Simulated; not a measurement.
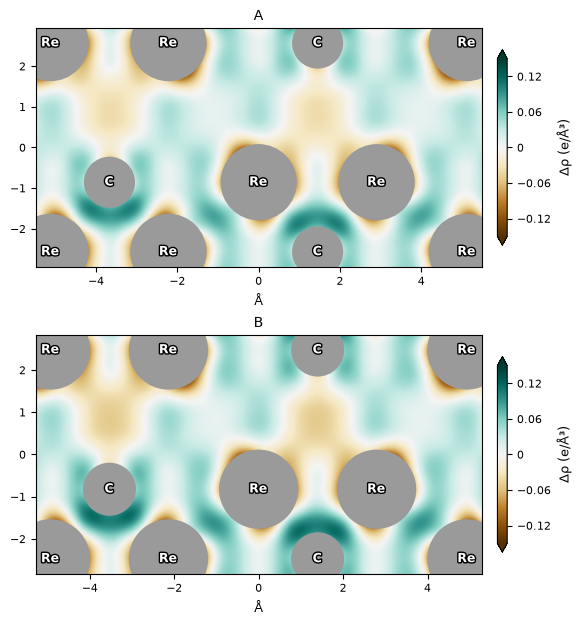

Re2C: deformation density on the (110) plane of the conventional cell at two volumes, with the same fractional coordinates and one colour scale. Grey discs cover the cores.

Space group P6_3/mmc. The cell comes from a database of computed structures, not from a measurement.

Method: DFT LDA, scalar-relativistic, plane waves, PAW.

How do the two volumes compare, and how does the bonding charge respond?

A is the larger cell: A has 112 % of the volume of B.
- From B to A, Re–Re goes from 2.70 to 2.80 Å, and Δρ at its midpoint from +0.09 to +0.08 e/Å³.
- The pressure is −14 GPa in B and −47 GPa in A.
- The rearranged charge is 0.23 e an atom in B and 0.23 e in A.
- The scaled cell isn't relaxed: forces reach 0.4 eV/Å.

Run times: 51 s (base cell) and 47 s (scaled cell), on 2 threads of Arm Neoverse N1 (shared host).
